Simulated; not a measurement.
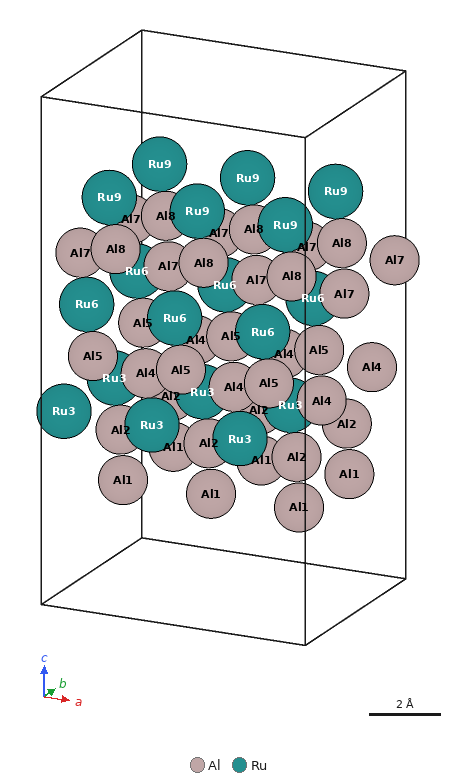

The structure as given in the input (spheres-only view of the 3 × 2 repeat of the cell, with the vacuum cut short, seen slightly off an axis; atoms are numbered from 1 in the order of the input). An atom can appear more than once, as a periodic image.

Geometry relaxation of Al₂Ru (part 1 of 3)

System: Al₂Ru (slab, 9 atoms in the cell).
Method: DFT r2SCAN, scalar-relativistic, plane waves, PAW, no spin polarisation.

The structure derives from a Materials Project entry. The input holds or restrains some coordinates. It belongs to a series of runs on one base structure; here: clean slab, lower half held. Figures and captions count atoms from 1; the log counts them from 0 in places.

## Input file
```yaml
crystal:
  lattice:
    - [3.12182051, 0.0, 0.0]
    - [-1.560910255, 4.5017637688, 0.0]
    - [0.0, 0.0, 24.7862389771]
  atoms:
    - { symbol: Al, position: [0.7000790473, 0.4001580947, 0.3429322217] }
    - { symbol: Al, position: [0.4201447565, 0.8402895129, 0.3805217862] }
    - { symbol: Ru, position: [0.1202238038, 0.2404476076, 0.4207951588] }
    - { symbol: Al, position: [0.8203028512, 0.6406057023, 0.4610685314] }
    - { symbol: Al, position: [0.5403685603, 0.0807371206, 0.498658096] }
    - { symbol: Ru, position: [0.2404476076, 0.4808952152, 0.5389314686] }
    - { symbol: Al, position: [0.940526655, 0.8810533099, 0.5792048412] }
    - { symbol: Al, position: [0.6605923641, 0.3211847282, 0.6167944057] }
    - { symbol: Ru, position: [0.3606714114, 0.7213428229, 0.6570677783] }
basis:
  ecutwfc: 500
kpoints:
  mp_grid: { grid: [10, 7, 1] }
hamiltonian:
  xc: r2scan
scf:
  occupations: { method: gaussian, width: 0.1 }
output:
  forces: true
  eigenvalues: true
  write_density: true
  write_potential: true
  elf: true
  volumetric_format: npy
relax:
  adjacent_minimum: "off"
  f_tol: 0.03
  max_steps: 70
  constraints: [{ sites: [0, 1, 2, 3] }]
efield:
  axis: 3
  dipole_correction: true
  ramp_width: 0.04
```

Hardware: 2 threads of Intel Xeon @ 2.50GHz (Skylake/Cascade Lake), 189 GiB of memory available, shared host.

Run as:
```bash
dft run input.yaml --threads 2 --pin off --max-ram 5120MiB --backend cpu --events-out ev --progress --plain --runs-dir out
```

## What the program printed
```
Warning: crystal.symmetry: narrowed to the stabiliser of the k-point mesh — unitary ops 2 → 1; excluded 1 operation that carries a point of the 10×7×1 mesh (shift [0, 0, 0]) off the mesh (the run samples exactly the mesh kpoints.mp_grid names, as under crystal.symmetry.detect: false, and its converged state has the mesh's symmetry, not the crystal's; ε∞, the Born charges and the force constants of a linear response (`dielectric:` by the response, `phonons.method: dfpt`) are averaged over those of the crystal's operations that the state keeps within a tolerance, where `mesh_tensors`, `unaveraged_element` or `gamma_mean_max_change_ev_ang2` stands beside them; a row that `dielectric.field_direction` solves alone is averaged likewise, with nothing beside; a Γ-centred mesh of equal divisions is mapped onto itself by every operation and keeps the whole group, as does a half-shifted one under kpoints.further_shifts: images)
Engine: dft, x86_64-unknown-linux-gnu
Pseudopotentials: kind: paw
Pseudopotential: Al, paw, valence charge 3, recommended cutoff 500 eV (meta_gga), Al.paw
Pseudopotential: Ru, paw, valence charge 16, recommended cutoff 500 eV (meta_gga), Ru.paw
Functional definition: r2SCAN
  parameter k0 = 0.174
  parameter k1 = 0.065
  parameter a1 = 4.9479
  exchange = r2scan_x(k0 = k0, k1 = k1, a1 = a1)
  correlation = r2scan_c
Crystal: 9 atoms, lattice volume = 348.338 Å³
Basis set: ecut = 500 eV, 8867 PW (Γ), exchange–correlation on 96×144×768 points (64 copies of the dense FFT grid, shifted against one another)
Bands: 42, of which v1, the nominal top of the filled ones, is band 33 counted from 1 (32 counted from 0)
Symmetry: 1 space group operations
k-points: 36 of 70 (time reversal used)
Non-local potential: Al, projectors of the file, l = 0: 2, l = 1: 2, l = 2: 1
Non-local potential: Ru, projectors of the file, l = 0: 3, l = 1: 2, l = 2: 2, l = 3: 1
PAW form: soft (Blöchl's): semilocal exchange-correlation on the pseudo side does not see the compensation charge
PAW frozen core: Al, regenerated for the run's functional (the file was generated under x = pbe(κ = 0.804, μ = 0.2195149727645171), c = pbe(β = 0.06672455060314922))
PAW frozen core: Ru, regenerated for the run's functional (the file was generated under x = pbe(κ = 0.804, μ = 0.2195149727645171), c = pbe(β = 0.06672455060314922))
PAW one-centre angular grid: Al, 302 points (default); XC on 160 Gauss nodes
PAW one-centre angular grid: Ru, 590 points (default); XC on 160 Gauss nodes
Initial density: superposition of atomic densities (neutral atoms: chi_scale 0, normalization atom), corrected by the library's trained network
Initial wavefunctions: pseudopotential atomic-orbital guess
Functional: x = r2scan, c = r2scan; τ floored in thin density (d = 2e-4 eV/Å³)
SCF iter   1: F=—  HF=-20915.671717 eV  |F-HF|=—  |Δ(HF+E_count)|=         —  Δρ=6.95e-3  dr2=6.36e-1  dr2_τ=9.42e-2  ethr=1.77e-3  p=0.004 e·Å  D=2.19e-3 V/Å  ΔV_dip=-0.05 eV  dr2_dipole=1.45e-1  V_vac-E_F(+/−)=4.14/4.20 eV  ⟨swp⟩=10.4  Hψ=8240  notcnv=0  defer=1
efield: sawtooth ramp at fractional position 0.9800 (placed from the atoms, in the widest stretch of the axis that holds none; the zero of the levels goes with the place), width 0.0400; the density the first Hamiltonian is built on has a dipole p = 0.004 e·Å; the dipole correction subtracts the counter field D = 2.19e-3 V/Å, which shifts the + side's vacuum level by -0.05 eV against the − side's; the planar-averaged density in the ramp window peaks in size at 1.1e-5 e/Å³
preconditioner: auto → LDOS  [metal: Δε(μ)=0.011 eV  Ē_g=5.843 eV  σ=0.100 eV  W_gap=0.06  n_scr=42 (ndim 8)  ℏωp=12.9 eV  f_vac=0.542  D(μ)=3.95/eV (n_scr^D=16)  β→1.0]
SCF iter   2: F=—  HF=-20915.718342 eV  |F-HF|=—  |Δ(HF+E_count)|=   4.66e-2  Δρ=4.29e-3  dr2=4.23e-1  dr2_τ=1.45e-2  ethr=9.64e-4  p=0.030 e·Å  D=1.54e-2 V/Å  ΔV_dip=-0.38 eV  dr2_dipole=1.83e-1  V_vac-E_F(+/−)=3.87/4.25 eV  ⟨swp⟩=2.0  Hψ=2004  notcnv=0  defer=107
SCF iter   3: F=—  HF=-20915.713573 eV  |F-HF|=—  |Δ(HF+E_count)|=   4.77e-3  Δρ=8.39e-4  dr2=4.80e-3  dr2_τ=3.74e-4  ethr=6.41e-4  p=0.033 e·Å  D=1.73e-2 V/Å  ΔV_dip=-0.43 eV  dr2_dipole=1.88e-4  V_vac-E_F(+/−)=3.87/4.30 eV  ⟨swp⟩=1.6  Hψ=1467  notcnv=0  defer=107
SCF iter   4: F=—  HF=-20915.715158 eV  |F-HF|=—  |Δ(HF+E_count)|=   1.58e-3  Δρ=2.87e-4  dr2=4.31e-4  dr2_τ=2.92e-5  ethr=7.27e-6  p=0.038 e·Å  D=2.00e-2 V/Å  ΔV_dip=-0.50 eV  dr2_dipole=3.78e-6  V_vac-E_F(+/−)=3.82/4.32 eV  ⟨swp⟩=2.0  Hψ=2208  notcnv=0  defer=107
SCF iter   5: F=—  HF=-20915.715290 eV  |F-HF|=—  |Δ(HF+E_count)|=   1.32e-4  Δρ=1.95e-4  dr2=2.46e-4  dr2_τ=1.54e-5  ethr=6.52e-7  p=0.041 e·Å  D=2.13e-2 V/Å  ΔV_dip=-0.53 eV  dr2_dipole=2.33e-6  V_vac-E_F(+/−)=3.80/4.33 eV  ⟨swp⟩=2.6  Hψ=2855  notcnv=0  defer=107
SCF iter   6: F=—  HF=-20915.715271 eV  |F-HF|=—  |Δ(HF+E_count)|=   1.94e-5  Δρ=6.37e-5  dr2=2.46e-5  dr2_τ=2.31e-6  ethr=3.73e-7  p=0.041 e·Å  D=2.15e-2 V/Å  ΔV_dip=-0.53 eV  dr2_dipole=1.38e-7  V_vac-E_F(+/−)=3.80/4.33 eV  ⟨swp⟩=2.2  Hψ=2325  notcnv=0  defer=107
SCF iter   7: F=-20915.715273 eV  HF=-20915.715274 eV  |F-HF|=1.08e-6  |Δ(HF+E_count)|=   3.06e-6  Δρ=2.46e-5  dr2=3.85e-6  dr2_τ=3.13e-7  ethr=3.41e-8  p=0.042 e·Å  D=2.17e-2 V/Å  ΔV_dip=-0.54 eV  dr2_dipole=1.68e-7  V_vac-E_F(+/−)=3.80/4.34 eV  ⟨swp⟩=26.3  Hψ=18292  notcnv=0
SCF 1 converged in 7 iterations: F = -20915.715273 eV  dr2 = 3.85e-6
  greatest PAW one-centre occupation: 0.999 electrons in one spin orbital (limit 2), on the Ru atom at site 8 (counted from 0), in its partial waves of l = 1
relax step   1: F+E_penalty+E_count = -20915.71527280 eV  Δ(F+E_penalty+E_count) = +0.000e0 eV  max|allowed force component| = 2.182e0 eV/Å  Δτ_max = 0.0000 Å  (7 SCF iters, dr2 threshold 2.25e-5 eV, accepted)
Initial density: handed on by an earlier stage of this run
Initial wavefunctions: those handed on with the density
iter 1 solved again at ethr=1.06e-3 eV; its pass at ethr=3.10e-3 eV (dr2=7.02e-1 eV) is discarded
SCF iter   1: F=—  HF=-20915.688396 eV  |F-HF|=—  |Δ(HF+E_count)|=         —  Δρ=1.42e-2  dr2=7.03e-1  dr2_τ=4.86e0  ethr=1.06e-3  p=0.042 e·Å  D=2.17e-2 V/Å  ΔV_dip=-0.54 eV  dr2_dipole=3.93e-4  V_vac-E_F(+/−)=3.83/4.37 eV  ⟨swp⟩=1.9  Hψ=6103  notcnv=0  defer=84
efield: sawtooth ramp at fractional position 0.9800 (handed on by an earlier solve), width 0.0400; the density the first Hamiltonian is built on has a dipole p = 0.042 e·Å; the dipole correction subtracts the counter field D = 2.17e-2 V/Å, which shifts the + side's vacuum level by -0.54 eV against the − side's; the planar-averaged density in the ramp window peaks in size at 4.7e-6 e/Å³
preconditioner: auto → LDOS  [metal: Δε(μ)=0.085 eV  Ē_g=5.926 eV  σ=0.100 eV  W_gap=0.45  n_scr=42 (ndim 8)  ℏωp=12.9 eV  f_vac=0.549  D(μ)=3.00/eV (n_scr^D=8)  β→1.0]
SCF iter   2: F=—  HF=-20916.197275 eV  |F-HF|=—  |Δ(HF+E_count)|=   5.09e-1  Δρ=1.06e-2  dr2=1.64e0  dr2_τ=3.07e-2  ethr=1.06e-3  p=0.067 e·Å  D=3.49e-2 V/Å  ΔV_dip=-0.86 eV  dr2_dipole=1.67e-1  V_vac-E_F(+/−)=3.46/4.32 eV  ⟨swp⟩=3.3  Hψ=3466  notcnv=0  defer=83  recentre
SCF iter   3: F=—  HF=-20916.001999 eV  |F-HF|=—  |Δ(HF+E_count)|=   1.95e-1  Δρ=4.32e-3  dr2=1.32e-1  dr2_τ=2.24e-3  ethr=1.06e-3  p=0.043 e·Å  D=2.22e-2 V/Å  ΔV_dip=-0.55 eV  dr2_dipole=5.29e-2  V_vac-E_F(+/−)=3.80/4.35 eV  ⟨swp⟩=3.0  Hψ=2772  notcnv=0  defer=108
SCF iter   4: F=—  HF=-20916.002554 eV  |F-HF|=—  |Δ(HF+E_count)|=   5.55e-4  Δρ=1.31e-3  dr2=6.88e-3  dr2_τ=2.87e-4  ethr=2.01e-4  p=0.032 e·Å  D=1.69e-2 V/Å  ΔV_dip=-0.42 eV  dr2_dipole=2.92e-3  V_vac-E_F(+/−)=3.89/4.31 eV  ⟨swp⟩=2.1  Hψ=1996  notcnv=0  defer=110
SCF iter   5: F=—  HF=-20916.004052 eV  |F-HF|=—  |Δ(HF+E_count)|=   1.50e-3  Δρ=4.35e-4  dr2=1.27e-3  dr2_τ=1.00e-4  ethr=1.04e-5  p=0.028 e·Å  D=1.44e-2 V/Å  ΔV_dip=-0.36 eV  dr2_dipole=1.89e-5  V_vac-E_F(+/−)=3.92/4.28 eV  ⟨swp⟩=2.8  Hψ=2902  notcnv=0  defer=109
SCF iter   6: F=—  HF=-20916.003804 eV  |F-HF|=—  |Δ(HF+E_count)|=   2.48e-4  Δρ=1.06e-4  dr2=9.37e-5  dr2_τ=3.59e-6  ethr=1.92e-6  p=0.027 e·Å  D=1.40e-2 V/Å  ΔV_dip=-0.35 eV  dr2_dipole=1.71e-8  V_vac-E_F(+/−)=3.93/4.28 eV  ⟨swp⟩=2.6  Hψ=2440  notcnv=0  defer=109
SCF iter   7: F=-20916.003816 eV  HF=-20916.003817 eV  |F-HF|=1.73e-6  |Δ(HF+E_count)|=   1.35e-5  Δρ=4.11e-5  dr2=9.49e-6  dr2_τ=6.63e-7  ethr=1.42e-7  p=0.026 e·Å  D=1.37e-2 V/Å  ΔV_dip=-0.34 eV  dr2_dipole=1.73e-7  V_vac-E_F(+/−)=3.94/4.28 eV  ⟨swp⟩=26.6  Hψ=19271  notcnv=0
SCF 2 converged in 7 iterations: F = -20916.003816 eV  dr2 = 9.49e-6
relax step   2: F+E_penalty+E_count = -20916.00381569 eV  Δ(F+E_penalty+E_count) = -2.885e-1 eV  max|allowed force component| = 8.201e-1 eV/Å  Δτ_max = 0.1948 Å  (7 SCF iters, dr2 threshold 1.00e-4 eV, accepted)
SCF iter   1: F=—  HF=-20915.661814 eV  |F-HF|=—  |Δ(HF+E_count)|=         —  Δρ=5.41e-3  dr2=1.06e-1  dr2_τ=9.11e-1  ethr=2.42e-3  p=0.026 e·Å  D=1.37e-2 V/Å  ΔV_dip=-0.34 eV  dr2_dipole=1.25e-2  V_vac-E_F(+/−)=3.94/4.28 eV  ⟨swp⟩=3.7  Hψ=3064  notcnv=0  defer=105
efield: sawtooth ramp at fractional position 0.9800 (handed on by an earlier solve), width 0.0400; the density the first Hamiltonian is built on has a dipole p = 0.026 e·Å; the dipole correction subtracts the counter field D = 1.37e-2 V/Å, which shifts the + side's vacuum level by -0.34 eV against the − side's; the planar-averaged density in the ramp window peaks in size at 3.2e-6 e/Å³
preconditioner: auto → LDOS  [metal: Δε(μ)=0.055 eV  Ē_g=5.865 eV  σ=0.100 eV  W_gap=0.30  n_scr=42 (ndim 8)  ℏωp=12.9 eV  f_vac=0.547  D(μ)=3.17/eV (n_scr^D=10)  β→1.0]
SCF iter   2: F=—  HF=-20916.054427 eV  |F-HF|=—  |Δ(HF+E_count)|=   3.93e-1  Δρ=3.60e-3  dr2=1.09e-1  dr2_τ=2.17e-3  ethr=1.60e-4  p=0.023 e·Å  D=1.17e-2 V/Å  ΔV_dip=-0.29 eV  dr2_dipole=7.78e-3  V_vac-E_F(+/−)=4.00/4.29 eV  ⟨swp⟩=3.1  Hψ=3547  notcnv=0  defer=105
SCF iter   3: F=—  HF=-20916.037123 eV  |F-HF|=—  |Δ(HF+E_count)|=   1.73e-2  Δρ=1.37e-3  dr2=7.60e-3  dr2_τ=6.07e-4  ethr=1.60e-4  p=0.025 e·Å  D=1.31e-2 V/Å  ΔV_dip=-0.32 eV  dr2_dipole=3.06e-4  V_vac-E_F(+/−)=3.96/4.28 eV  ⟨swp⟩=2.0  Hψ=2294  notcnv=0  defer=105
SCF iter   4: F=—  HF=-20916.036428 eV  |F-HF|=—  |Δ(HF+E_count)|=   6.95e-4  Δρ=5.59e-4  dr2=1.28e-3  dr2_τ=7.81e-5  ethr=1.15e-5  p=0.025 e·Å  D=1.28e-2 V/Å  ΔV_dip=-0.32 eV  dr2_dipole=2.14e-5  V_vac-E_F(+/−)=3.96/4.28 eV  ⟨swp⟩=3.1  Hψ=2693  notcnv=0  defer=105
SCF iter   5: F=—  HF=-20916.036493 eV  |F-HF|=—  |Δ(HF+E_count)|=   6.45e-5  Δρ=1.83e-4  dr2=1.55e-4  dr2_τ=1.20e-5  ethr=1.95e-6  p=0.025 e·Å  D=1.30e-2 V/Å  ΔV_dip=-0.32 eV  dr2_dipole=2.90e-7  V_vac-E_F(+/−)=3.95/4.28 eV  ⟨swp⟩=2.4  Hψ=2537  notcnv=0  defer=105
SCF iter   6: F=-20916.036462 eV  HF=-20916.036474 eV  |F-HF|=1.27e-5  |Δ(HF+E_count)|=   1.86e-5  Δρ=8.00e-5  dr2=1.95e-5  dr2_τ=6.52e-7  ethr=6.37e-8  p=0.025 e·Å  D=1.30e-2 V/Å  ΔV_dip=-0.32 eV  dr2_dipole=3.51e-6  V_vac-E_F(+/−)=3.95/4.27 eV  ⟨swp⟩=24.2  Hψ=18010  notcnv=0
SCF 3 converged in 6 iterations: F = -20916.036462 eV  dr2 = 1.95e-5
relax step   3: F+E_penalty+E_count = -20916.03646155 eV  Δ(F+E_penalty+E_count) = -3.265e-2 eV  max|allowed force component| = 1.263e-1 eV/Å  Δτ_max = 0.0702 Å  (6 SCF iters, dr2 threshold 4.20e-5 eV, accepted)
SCF iter   1: F=—  HF=-20916.026621 eV  |F-HF|=—  |Δ(HF+E_count)|=         —  Δρ=9.87e-4  dr2=3.96e-3  dr2_τ=2.41e-2  ethr=5.60e-5  p=0.025 e·Å  D=1.30e-2 V/Å  ΔV_dip=-0.32 eV  dr2_dipole=4.23e-4  V_vac-E_F(+/−)=3.95/4.27 eV  ⟨swp⟩=2.0  Hψ=2982  notcnv=0  defer=105
efield: sawtooth ramp at fractional position 0.9800 (handed on by an earlier solve), width 0.0400; the density the first Hamiltonian is built on has a dipole p = 0.025 e·Å; the dipole correction subtracts the counter field D = 1.30e-2 V/Å, which shifts the + side's vacuum level by -0.32 eV against the − side's; the planar-averaged density in the ramp window peaks in size at 3.0e-6 e/Å³
preconditioner: auto → LDOS  [metal: Δε(μ)=0.058 eV  Ē_g=5.873 eV  σ=0.100 eV  W_gap=0.31  n_scr=42 (ndim 8)  ℏωp=12.9 eV  f_vac=0.547  D(μ)=3.17/eV (n_scr^D=10)  β→1.0]
SCF iter   2: F=—  HF=-20916.038474 eV  |F-HF|=—  |Δ(HF+E_count)|=   1.19e-2  Δρ=7.11e-4  dr2=2.58e-3  dr2_τ=1.17e-4  ethr=6.01e-6  p=0.025 e·Å  D=1.27e-2 V/Å  ΔV_dip=-0.32 eV  dr2_dipole=1.95e-4  V_vac-E_F(+/−)=3.96/4.28 eV  ⟨swp⟩=3.0  Hψ=3243  notcnv=0  defer=105
SCF iter   3: F=—  HF=-20916.038046 eV  |F-HF|=—  |Δ(HF+E_count)|=   4.29e-4  Δρ=1.95e-4  dr2=1.15e-4  dr2_τ=1.15e-5  ethr=3.91e-6  p=0.025 e·Å  D=1.28e-2 V/Å  ΔV_dip=-0.32 eV  dr2_dipole=3.91e-8  V_vac-E_F(+/−)=3.96/4.27 eV  ⟨swp⟩=2.0  Hψ=2081  notcnv=0  defer=105
SCF iter   4: F=—  HF=-20916.038244 eV  |F-HF|=—  |Δ(HF+E_count)|=   1.98e-4  Δρ=7.85e-5  dr2=4.33e-5  dr2_τ=2.21e-6  ethr=1.74e-7  p=0.024 e·Å  D=1.26e-2 V/Å  ΔV_dip=-0.31 eV  dr2_dipole=1.49e-9  V_vac-E_F(+/−)=3.96/4.27 eV  ⟨swp⟩=3.0  Hψ=2798  notcnv=0  defer=105
SCF iter   5: F=—  HF=-20916.038240 eV  |F-HF|=—  |Δ(HF+E_count)|=   3.50e-6  Δρ=3.44e-5  dr2=5.19e-6  dr2_τ=5.98e-7  ethr=6.56e-8  p=0.024 e·Å  D=1.26e-2 V/Å  ΔV_dip=-0.31 eV  dr2_dipole=9.25e-9  V_vac-E_F(+/−)=3.96/4.27 eV  ⟨swp⟩=2.2  Hψ=2276  notcnv=0  defer=105
SCF iter   6: F=-20916.038240 eV  HF=-20916.038240 eV  |F-HF|=3.97e-8  |Δ(HF+E_count)|=   6.94e-7  Δρ=1.38e-5  dr2=2.94e-7  dr2_τ=1.49e-8  ethr=1.51e-9  p=0.024 e·Å  D=1.26e-2 V/Å  ΔV_dip=-0.31 eV  dr2_dipole=1.76e-8  V_vac-E_F(+/−)=3.96/4.27 eV  ⟨swp⟩=21.6  Hψ=15600  notcnv=0
SCF 4 converged in 6 iterations: F = -20916.038240 eV  dr2 = 2.94e-7
relax step   4: F+E_penalty+E_count = -20916.03823966 eV  Δ(F+E_penalty+E_count) = -1.778e-3 eV  max|allowed force component| = 3.563e-2 eV/Å  Δτ_max = 0.0119 Å  (6 SCF iters, dr2 threshold 9.97e-7 eV, accepted)
```
